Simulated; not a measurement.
## Geometry relaxation, with input and output: CuSi₃₂ (charge +1) (part 3 of 3)

Continued. System: CuSi₃₂ (defect cell, 33 atoms in the cell, total charge +1). Method: DFT PBEsol, scalar-relativistic, plane waves, PAW, spin-polarised; cutoff 420 eV, 3×3×3 k-mesh, Gaussian smearing of 0.02 eV, collinear spins. The structure derives from a Materials Project entry. It belongs to a series of runs on one base structure; here: Cu interstitial, charge +1, atoms relaxed at the host's cell.

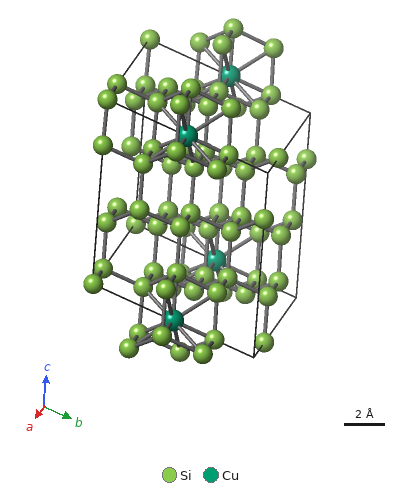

Fig. 1: The geometry at step 3 of the log (ball-and-stick view of the cell of the calculation, seen slightly off an axis; bonded neighbours outside the cell are drawn too).

Log, continued:
```
  k-point 13 ↓: bands = ["-106.4019", "-63.9465", "-63.9446", "-63.9436", "-5.1031", "-4.5095", "-4.3018", "-4.3016", "-4.2220", "-3.6030", "-3.2860", "-3.2481", "-3.2476", "-3.2396", "-2.0888", "-1.9898", "-1.9895", "-1.9027", "-1.2580", "-1.2579", "-1.2548", "-1.2410", "-0.5700", "-0.5140", "-0.4843", "-0.4842", "-0.3969", "-0.2296", "-0.2212", "-0.2201", "1.3224", "1.8486", "2.0251", "2.1644", "2.1659", "2.2415", "2.2427", "2.3372", "2.3668", "2.6117", "2.7475", "2.7509", "2.7517", "2.7928", "2.8621", "3.1179", "3.1182", "3.1702", "3.4070", "3.4077", "3.4836", "3.5890", "4.0759", "4.0770", "4.1489", "4.2007", "4.2023", "4.2030", "4.5526", "4.6175", "4.6779", "4.6786", "4.8067", "4.8851", "4.8858", "4.9542", "5.1398", "5.2718", "5.2743", "5.3108", "5.3813", "5.3838", "5.6066", "7.0397", "7.8260", "8.1716", "8.2646", "8.2764", "8.2772", "8.2837", "8.4595", "8.4599", "8.4606", "8.5193", "8.9699", "9.1651", "9.1657", "9.2041", "9.5096", "9.5103", "9.5729", "9.6699", "9.8091", "9.8096", "9.8120", "9.8348", "9.8607", "9.9174", "9.9191", "10.0216", "10.0232", "10.0244", "10.0538", "10.0784", "10.7015", "10.8184", "10.8193"]
--- Relaxed structure (4 steps of the walk, 4 accepted, 0 SCFs on fresh bases) ---
  F+E_penalty+E_count = -26482.22753625 eV   max|allowed force component| = 1.251e-2 eV/Å
  atoms:
    - { symbol: Si, position: [0.2588207788706327, 0.4999770356945129, 0.0009181029647147843] }
    - { symbol: Si, position: [0.5010460882441331, 0.2485427406815, 0.0011150608544730767] }
    - { symbol: Si, position: [0.7508290986987688, -0.0006072764229627103, 0.0010457699620818883] }
    - { symbol: Si, position: [0.7509129105274144, 0.4998460566849936, 0.5007992820947] }
    - { symbol: Si, position: [0.0014786382011578725, 0.5000623999066268, 0.2590195727204878] }
    - { symbol: Si, position: [0.25234934278634336, 0.2503665497493373, 0.2518533548459733] }
    - { symbol: Si, position: [0.502129559633613, 0.00039779000655199015, 0.2513876760402921] }
    - { symbol: Si, position: [0.7518508151798553, 0.7506393728088605, 0.2517766481387662] }
    - { symbol: Si, position: [0.001632534573117017, 0.7568504207255328, 0.0009295192558346765] }
    - { symbol: Si, position: [0.501197744735086, 0.49986356693631995, 0.750889082532086] }
    - { symbol: Si, position: [0.7442841139600392, 0.2424479399257776, 0.743773280193418] }
    - { symbol: Si, position: [0.0016680032455317073, 0.24856931886066835, 0.5007675960888852] }
    - { symbol: Si, position: [0.2512944251042214, 0.0003290837129340113, 0.5013770199962935] }
    - { symbol: Si, position: [0.5019876642181977, 0.7488631159878814, 0.501464082969221] }
    - { symbol: Si, position: [0.0016654042873634478, -0.0007176740928347969, 0.7507070391552126] }
    - { symbol: Si, position: [0.252407067463951, 0.750631152095171, 0.7515013701141577] }
    - { symbol: Si, position: [0.25285184073515476, 0.7510469324990678, 0.0013946992480715903] }
    - { symbol: Si, position: [0.507458909406674, 0.4994539878323533, 0.0015350126031563474] }
    - { symbol: Si, position: [0.750938100137037, 0.24919020808477244, 0.0014479330582099492] }
    - { symbol: Si, position: [0.7518735069525513, 0.7499371187989856, 0.5011771761694629] }
    - { symbol: Si, position: [0.0015468344604113171, 0.7507393606255498, 0.2520428213055516] }
    - { symbol: Si, position: [0.2520629219680464, 0.49987021871275583, 0.25176387993166477] }
    - { symbol: Si, position: [0.5015854425560939, 0.24980890937198916, 0.25138722323924184] }
    - { symbol: Si, position: [0.7513479881557402, -0.00014513845546032522, 0.25099706396774263] }
    - { symbol: Si, position: [0.0016286278481692292, 0.005812146745350513, 0.0014556936317416233] }
    - { symbol: Si, position: [0.5015818548619341, 0.7497094613041664, 0.7512395609326743] }
    - { symbol: Si, position: [0.7504826641594787, 0.4996125206554579, 0.7501509731275671] }
    - { symbol: Si, position: [0.0016727585481823258, 0.49947839307063485, 0.5075275094491171] }
    - { symbol: Si, position: [0.2519407377805239, 0.2501251622039422, 0.5012221534384197] }
    - { symbol: Si, position: [0.49561048016575737, -0.006607562972789666, 0.49553007846995073] }
    - { symbol: Si, position: [0.0015972961407847985, 0.2487631960523068, 0.7503948023829601] }
    - { symbol: Si, position: [0.25135514806810605, -0.00033706565588953463, 0.7507962123031267] }
    - { symbol: Cu, position: [0.0014749988259294133, 0.49945205516593727, 0.0017768711147446437] }
--- Löwdin populations: 33 sites ---
  site symbol       q [e]    m [muB]
     0     Si      4.0261     0.0000
     1     Si      3.9375    -0.0000
     2     Si      3.9370    -0.0000
     3     Si      3.9371    -0.0000
     4     Si      4.0249    -0.0000
     5     Si      3.9370     0.0000
     6     Si      3.9365     0.0000
     7     Si      3.9371     0.0000
     8     Si      4.0272     0.0000
     9     Si      3.9365     0.0000
    10     Si      4.0262    -0.0000
    11     Si      3.9376    -0.0000
    12     Si      3.9370    -0.0000
    13     Si      3.9375    -0.0000
    14     Si      3.9364     0.0000
    15     Si      3.9371    -0.0000
    16     Si      3.9709    -0.0000
    17     Si      3.9160    -0.0000
    18     Si      3.9726     0.0000
    19     Si      3.9399     0.0000
    20     Si      3.9720     0.0000
    21     Si      3.9728     0.0000
    22     Si      3.9399     0.0000
    23     Si      3.9399     0.0000
    24     Si      3.9156    -0.0000
    25     Si      3.9399     0.0000
    26     Si      3.9713    -0.0000
    27     Si      3.9162     0.0000
    28     Si      3.9399     0.0000
    29     Si      3.9159     0.0000
    30     Si      3.9716    -0.0000
    31     Si      3.9399     0.0000
    32     Cu     18.2394    -0.0000
  spilling = 0.008751 (of n_electrons = 146.000000)
```

File populations.tsv:
```
# site	symbol	l	j	q_up	q_dn
# orbitals = lowdin
# n_electrons = 146.000000
# spilling = 0.008751
0	Si	0_3S	-	0.590466	0.590466
0	Si	1_3P	-	1.422588	1.422588
1	Si	0_3S	-	0.589964	0.589964
1	Si	1_3P	-	1.378810	1.378810
2	Si	0_3S	-	0.589830	0.589830
2	Si	1_3P	-	1.378669	1.378669
3	Si	0_3S	-	0.589942	0.589942
3	Si	1_3P	-	1.378590	1.378590
4	Si	0_3S	-	0.590513	0.590514
4	Si	1_3P	-	1.421951	1.421951
5	Si	0_3S	-	0.589823	0.589823
5	Si	1_3P	-	1.378694	1.378694
6	Si	0_3S	-	0.589821	0.589820
6	Si	1_3P	-	1.378414	1.378414
7	Si	0_3S	-	0.589919	0.589919
7	Si	1_3P	-	1.378623	1.378623
8	Si	0_3S	-	0.590812	0.590812
8	Si	1_3P	-	1.422769	1.422768
9	Si	0_3S	-	0.589936	0.589936
9	Si	1_3P	-	1.378302	1.378301
10	Si	0_3S	-	0.590633	0.590633
10	Si	1_3P	-	1.422466	1.422466
11	Si	0_3S	-	0.589940	0.589940
11	Si	1_3P	-	1.378848	1.378848
12	Si	0_3S	-	0.589870	0.589870
12	Si	1_3P	-	1.378647	1.378647
13	Si	0_3S	-	0.589907	0.589907
13	Si	1_3P	-	1.378849	1.378849
14	Si	0_3S	-	0.589784	0.589784
14	Si	1_3P	-	1.378419	1.378419
15	Si	0_3S	-	0.589911	0.589911
15	Si	1_3P	-	1.378640	1.378640
16	Si	0_3S	-	0.594861	0.594861
16	Si	1_3P	-	1.390577	1.390577
17	Si	0_3S	-	0.589059	0.589059
17	Si	1_3P	-	1.368933	1.368933
18	Si	0_3S	-	0.594925	0.594925
18	Si	1_3P	-	1.391351	1.391351
19	Si	0_3S	-	0.590125	0.590125
19	Si	1_3P	-	1.379829	1.379829
20	Si	0_3S	-	0.594912	0.594912
20	Si	1_3P	-	1.391069	1.391069
21	Si	0_3S	-	0.594871	0.594871
21	Si	1_3P	-	1.391551	1.391551
22	Si	0_3S	-	0.590108	0.590108
22	Si	1_3P	-	1.379837	1.379837
23	Si	0_3S	-	0.590081	0.590081
23	Si	1_3P	-	1.379869	1.379869
24	Si	0_3S	-	0.589002	0.589002
24	Si	1_3P	-	1.368805	1.368805
25	Si	0_3S	-	0.590060	0.590060
25	Si	1_3P	-	1.379879	1.379879
26	Si	0_3S	-	0.594944	0.594944
26	Si	1_3P	-	1.390712	1.390712
27	Si	0_3S	-	0.589125	0.589125
27	Si	1_3P	-	1.368986	1.368985
28	Si	0_3S	-	0.590061	0.590061
28	Si	1_3P	-	1.379882	1.379882
29	Si	0_3S	-	0.589062	0.589062
29	Si	1_3P	-	1.368902	1.368902
30	Si	0_3S	-	0.594878	0.594878
30	Si	1_3P	-	1.390901	1.390901
31	Si	0_3S	-	0.590082	0.590082
31	Si	1_3P	-	1.379868	1.379868
32	Cu	0_3S	-	0.995690	0.995690
32	Cu	0_4S	-	0.249128	0.249128
32	Cu	1_3P	-	2.998410	2.998410
32	Cu	2_3D	-	4.876479	4.876479
```

Trajectory as extended XYZ (Å, eV, eV/Å), 4 frames, from step=1 to step=4:
```
33
Lattice="5.4338 5.4338 -5.4338 -5.4338 -5.4338 -5.4338 -5.4338 5.4338 5.4338" Properties=species:S:1:pos:R:3:forces:R:3 step=1 energy=-26482.13396
Si   -1.3006   -1.2669   -4.1364   -0.2854  -0.6481   0.3594
Si    1.3659    1.3763   -4.0689   -0.0168   0.0080  -0.0365
Si    4.0762    4.0837   -4.0696    0.0475  -0.0009  -0.0267
Si   -1.3620    4.0785   -4.0721    0.2090  -0.2041  -0.2354
Si   -4.1132   -1.2538   -1.2879    0.1224  -0.5001  -0.4048
Si   -1.3600    1.3774   -1.3643   -0.0437  -0.0546  -0.0630
Si    1.3656    4.0846   -1.3675   -0.2461   0.2192  -0.1793
Si   -1.3629    1.3735   -6.7997    0.0988   0.0920  -0.0643
Si   -4.0948   -4.0805   -4.0885   -0.2118  -0.1272  -0.2938
Si   -4.0686    4.0810   -1.3639   -0.0054  -0.0116  -0.0177
Si   -1.3126    6.7231   -1.3206   -0.1025   0.4322  -0.2607
Si   -4.0651    1.3778    1.3633    0.0564  -0.0431  -0.0646
Si   -1.3627    4.0818    1.3613   -0.0802   0.1311  -0.1584
Si   -4.0680    1.3788   -4.0702   -0.1219   0.1047  -0.1282
Si   -4.0654    4.0858    4.0714    0.1154   0.1282   0.1519
Si   -6.7964    1.3750   -1.3681   -0.1266   0.1309   0.1165
Si   -2.7433   -2.6704   -5.4537    0.5454  -0.3245   0.2134
Si    0.0372    0.0471   -5.4691    0.1933   0.2562  -0.2053
Si    2.7173    2.7323   -5.4284    0.0554  -0.0653  -0.1002
Si   -2.7147    2.7268   -5.4373    0.0061  -0.0102  -0.0126
Si   -5.4439   -2.6704   -2.7210    0.1498  -0.1695   0.3915
Si   -2.7274    0.0237   -2.7385    0.2468   0.0543   0.2495
Si    0.0022    2.7294   -2.7182   -0.0123  -0.0097   0.0303
Si    2.7186    5.4447   -2.7206    0.0226   0.0012  -0.0010
Si   -0.0307   -0.0191   -0.0340    0.1124   0.1545   0.1384
Si   -5.4316    2.7280   -2.7171   -0.0210  -0.0034   0.0149
Si   -2.7045    5.4092   -2.7454   -0.1493   0.2755   0.3541
Si   -5.4690    0.0503    0.0365   -0.1997   0.2475   0.2075
Si   -2.7145    2.7285   -0.0033    0.0229  -0.0155  -0.0097
Si    0.0379    5.4121    0.0348    0.0659  -0.0785   0.0934
Si   -5.3894    2.7355    2.7220   -0.5901  -0.0663  -0.0940
Si   -2.7144    5.4444    2.7133    0.0152   0.0074   0.0167
Cu   -2.7227   -2.6860   -2.6792    0.1276   0.0895   0.0189
33
Lattice="5.4338 5.4338 -5.4338 -5.4338 -5.4338 -5.4338 -5.4338 5.4338 5.4338" Properties=species:S:1:pos:R:3:forces:R:3 step=2 energy=-26482.21858
Si   -1.3126   -1.2940   -4.1257   -0.0898  -0.1987   0.1279
Si    1.3668    1.3805   -4.0719   -0.0028  -0.0227  -0.0017
Si    4.0805    4.0846   -4.0750   -0.0090   0.0134  -0.0113
Si   -1.3589    4.0791   -4.0760    0.0625  -0.0447  -0.0710
Si   -4.1189   -1.2785   -1.3064    0.0445  -0.1497  -0.1193
Si   -1.3546    1.3829   -1.3622   -0.0155  -0.0428  -0.0221
Si    1.3663    4.0885   -1.3635   -0.0787   0.0829  -0.0605
Si   -1.3630    1.3721   -6.7976    0.0189   0.0000  -0.0181
Si   -4.1013   -4.0877   -4.1045   -0.0776  -0.0792  -0.1064
Si   -4.0713    4.0816   -1.3602   -0.0004   0.0187  -0.0058
Si   -1.3148    6.7497   -1.3257   -0.0340   0.1364  -0.0628
Si   -4.0661    1.3830    1.3653    0.0324  -0.0421  -0.0348
Si   -1.3566    4.0834    1.3591   -0.0364   0.0535  -0.0472
Si   -4.0668    1.3822   -4.0696   -0.0315   0.0146  -0.0513
Si   -4.0687    4.0896    4.0728    0.0405   0.0472   0.0358
Si   -6.7951    1.3741   -1.3712   -0.0256   0.0143   0.0324
Si   -2.7169   -2.6947   -5.4509    0.1108  -0.0543   0.0807
Si    0.0357    0.0499   -5.4664    0.0725   0.0664  -0.0534
Si    2.7186    2.7337   -5.4345    0.0209  -0.0054  -0.0096
Si   -2.7149    2.7286   -5.4397   -0.0079   0.0190   0.0075
Si   -5.4420   -2.6934   -2.7106    0.0703   0.0004   0.0786
Si   -2.7134    0.0260   -2.7216    0.0334  -0.0053   0.0576
Si    0.0051    2.7334   -2.7168    0.0077   0.0129  -0.0065
Si    2.7212    5.4446   -2.7230   -0.0082  -0.0036   0.0059
Si   -0.0282   -0.0116   -0.0319    0.0602   0.0410   0.0616
Si   -5.4324    2.7300   -2.7167    0.0113   0.0186  -0.0018
Si   -2.7105    5.4268   -2.7271   -0.0589   0.0602   0.0984
Si   -5.4693    0.0572    0.0377   -0.0445   0.0572   0.0745
Si   -2.7116    2.7302   -0.0024   -0.0151   0.0173   0.0078
Si    0.0366    5.4208    0.0334    0.0495  -0.0580   0.0461
Si   -5.4187    2.7358    2.7185   -0.1435  -0.0073  -0.0212
Si   -2.7138    5.4446    2.7110   -0.0129  -0.0072  -0.0004
Cu   -2.7278   -2.6911   -2.6880    0.0570   0.0470  -0.0094
33
Lattice="5.4338 5.4338 -5.4338 -5.4338 -5.4338 -5.4338 -5.4338 5.4338 5.4338" Properties=species:S:1:pos:R:3:forces:R:3 step=3 energy=-26482.22754
Si   -1.3154   -1.3054   -4.1182    0.0015   0.0065   0.0012
Si    1.3660    1.3781   -4.0671   -0.0052  -0.0033  -0.0018
Si    4.0775    4.0889   -4.0709   -0.0081  -0.0035  -0.0003
Si   -1.3570    4.0855   -4.0752    0.0020  -0.0037  -0.0039
Si   -4.1167   -1.3018   -1.3178   -0.0060   0.0125   0.0056
Si   -1.3578    1.3793   -1.3631   -0.0013  -0.0013  -0.0012
Si    1.3603    4.0923   -1.3647   -0.0027  -0.0020   0.0007
Si   -1.3615    1.3747   -6.7962   -0.0029   0.0000   0.0002
Si   -4.1088   -4.0987   -4.1164   -0.0043   0.0003   0.0026
Si   -4.0730    4.0875   -1.3594   -0.0005   0.0030  -0.0015
Si   -1.3146    6.7684   -1.3202   -0.0010  -0.0018   0.0048
Si   -4.0627    1.3795    1.3613   -0.0028  -0.0079  -0.0064
Si   -1.3607    4.0881    1.3571   -0.0038   0.0012   0.0008
Si   -4.0664    1.3834   -4.0720   -0.0085  -0.0032  -0.0085
Si   -4.0663    4.0922    4.0741   -0.0055  -0.0062  -0.0031
Si   -6.7908    1.3763   -1.3668   -0.0004  -0.0024  -0.0008
Si   -2.7147   -2.6995   -5.4474    0.0036  -0.0071   0.0072
Si    0.0352    0.0518   -5.4631    0.0080  -0.0020  -0.0102
Si    2.7185    2.7343   -5.4267    0.0078  -0.0030  -0.0061
Si   -2.7128    2.7338   -5.4373    0.0016   0.0010   0.0077
Si   -5.4405   -2.7014   -2.7182    0.0094   0.0003   0.0024
Si   -2.7146    0.0215   -2.7178    0.0029   0.0001   0.0058
Si    0.0021    2.7341   -2.7170    0.0056  -0.0016  -0.0031
Si    2.7196    5.4474   -2.7180    0.0058   0.0090   0.0017
Si   -0.0306   -0.0148   -0.0325    0.0117   0.0068   0.0050
Si   -5.4304    2.7338   -2.7172    0.0038   0.0017   0.0011
Si   -2.7130    5.4394   -2.7166   -0.0041   0.0058  -0.0024
Si   -5.4628    0.0528    0.0346   -0.0042  -0.0005   0.0019
Si   -2.7137    2.7334   -0.0046   -0.0001   0.0024   0.0098
Si    0.0363    5.4216    0.0355    0.0034  -0.0038  -0.0056
Si   -5.4206    2.7345    2.7171   -0.0038  -0.0026  -0.0009
Si   -2.7120    5.4474    2.7157   -0.0014   0.0083   0.0003
Cu   -2.7156   -2.6963   -2.7123   -0.0005  -0.0031  -0.0027
33
Lattice="5.4338 5.4338 -5.4338 -5.4338 -5.4338 -5.4338 -5.4338 5.4338 5.4338" Properties=species:S:1:pos:R:3:forces:R:3 step=4 energy=-26482.22754
Si   -1.3154   -1.3054   -4.1182    0.0015   0.0065   0.0012
Si    1.3660    1.3781   -4.0671   -0.0052  -0.0033  -0.0018
Si    4.0775    4.0889   -4.0709   -0.0081  -0.0035  -0.0003
Si   -1.3570    4.0855   -4.0752    0.0020  -0.0037  -0.0040
Si   -4.1167   -1.3018   -1.3178   -0.0060   0.0125   0.0056
Si   -1.3578    1.3793   -1.3631   -0.0013  -0.0013  -0.0012
Si    1.3603    4.0923   -1.3647   -0.0027  -0.0020   0.0007
Si   -1.3615    1.3747   -6.7962   -0.0029   0.0000   0.0002
Si   -4.1088   -4.0987   -4.1164   -0.0043   0.0003   0.0026
Si   -4.0730    4.0875   -1.3594   -0.0005   0.0030  -0.0015
Si   -1.3146    6.7684   -1.3202   -0.0010  -0.0018   0.0048
Si   -4.0627    1.3795    1.3613   -0.0028  -0.0079  -0.0064
Si   -1.3607    4.0881    1.3571   -0.0038   0.0012   0.0008
Si   -4.0664    1.3834   -4.0720   -0.0085  -0.0032  -0.0085
Si   -4.0663    4.0922    4.0741   -0.0055  -0.0062  -0.0031
Si   -6.7908    1.3763   -1.3668   -0.0004  -0.0024  -0.0008
Si   -2.7147   -2.6995   -5.4474    0.0036  -0.0071   0.0071
Si    0.0352    0.0518   -5.4631    0.0080  -0.0020  -0.0102
Si    2.7185    2.7343   -5.4267    0.0078  -0.0030  -0.0060
Si   -2.7128    2.7338   -5.4373    0.0016   0.0010   0.0077
Si   -5.4405   -2.7014   -2.7182    0.0094   0.0003   0.0024
Si   -2.7146    0.0215   -2.7178    0.0029   0.0001   0.0058
Si    0.0021    2.7341   -2.7170    0.0056  -0.0016  -0.0031
Si    2.7196    5.4474   -2.7180    0.0058   0.0090   0.0017
Si   -0.0306   -0.0148   -0.0325    0.0117   0.0068   0.0050
Si   -5.4304    2.7338   -2.7172    0.0038   0.0017   0.0011
Si   -2.7130    5.4394   -2.7166   -0.0041   0.0058  -0.0024
Si   -5.4628    0.0528    0.0346   -0.0042  -0.0005   0.0019
Si   -2.7137    2.7334   -0.0046   -0.0001   0.0024   0.0099
Si    0.0363    5.4216    0.0355    0.0034  -0.0038  -0.0056
Si   -5.4206    2.7345    2.7171   -0.0038  -0.0026  -0.0009
Si   -2.7120    5.4474    2.7157   -0.0014   0.0083   0.0003
Cu   -2.7156   -2.6963   -2.7123   -0.0005  -0.0031  -0.0027
```

Key numbers:

| quantity | value |
| --- | --- |
| outcome | converged |
| electrons treated | 146 |
| free energy | −26482.2275 eV |
| Fermi energy | 6.557 eV |
| gap on the k-point mesh | 0.02 eV |
| net moment of the cell | 0.00 μB |
| integrated absolute moment | 0.00 μB |
| final volume | 641.77 Å³ |
| largest force (length of the vector) at the end | 0.015 eV/Å |
| hardware | 4 threads of Intel Xeon @ 2.50GHz (Skylake/Cascade Lake), 32 GiB of memory available, shared host |
| wall time | 4.7 min (CPU time 18 min) |
| peak memory | 2.7 GiB |

The program warns: starting moments were lost or changed. The cell is charged and computed with a neutralising background, so its energy and pressure depend on the cell and aren't those of a real crystal.
